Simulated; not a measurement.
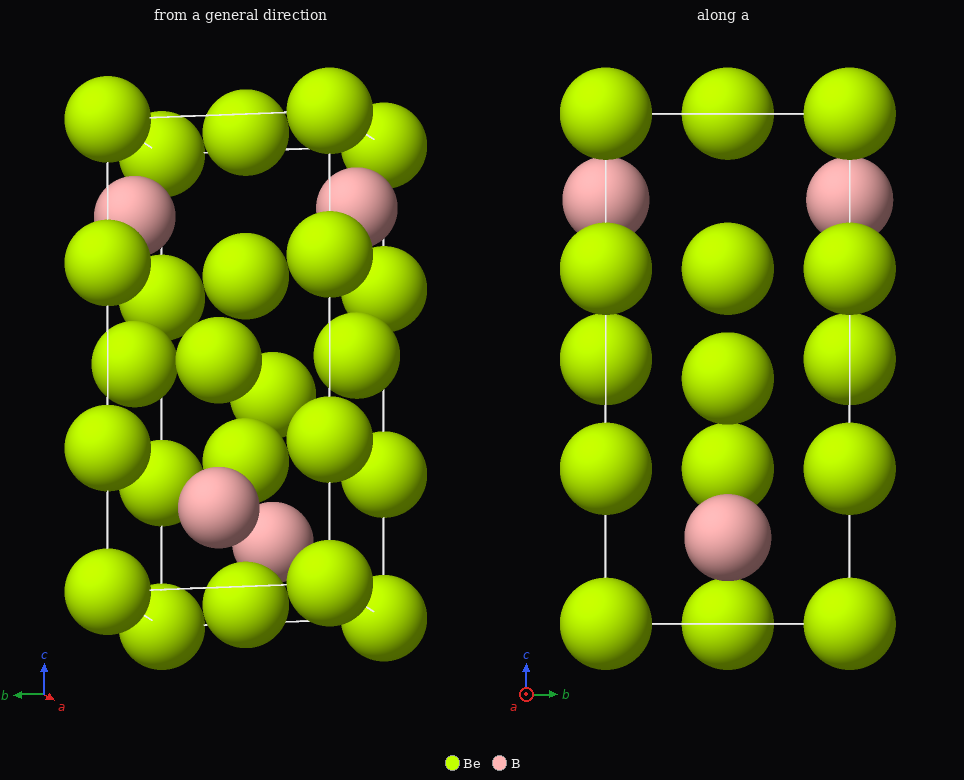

Spheres-only drawing of the structure, looking from a general direction and along the a axis. The conventional unit cell is drawn as a box.

Question: What ratio of elements does the structure have?

Answer: Be₄B. The cell holds 8 Be, 2 B, counting shared atoms by their share.

Question: Which Bravais lattice does it have?

Answer: Primitive tetragonal.

Question: Which of the 230 space groups is it?

Answer: P4/nmm (No. 129), with Be on 2a, Be on 2c, Be on 4f and B on 2c.

The model was built from a structure as deposited in the Crystallography Open Database. Earlier steps of the study may have refined or changed the cell and positions. It was run through an electronic-structure code as a DFT input.

Cost: the PBE single point behind this (10 atoms in its input) took 3.2 s of wall time on one thread of Arm Neoverse V2, with a peak memory of 0.32 GiB. The host was shared, so the time is rough. The program was a development build.
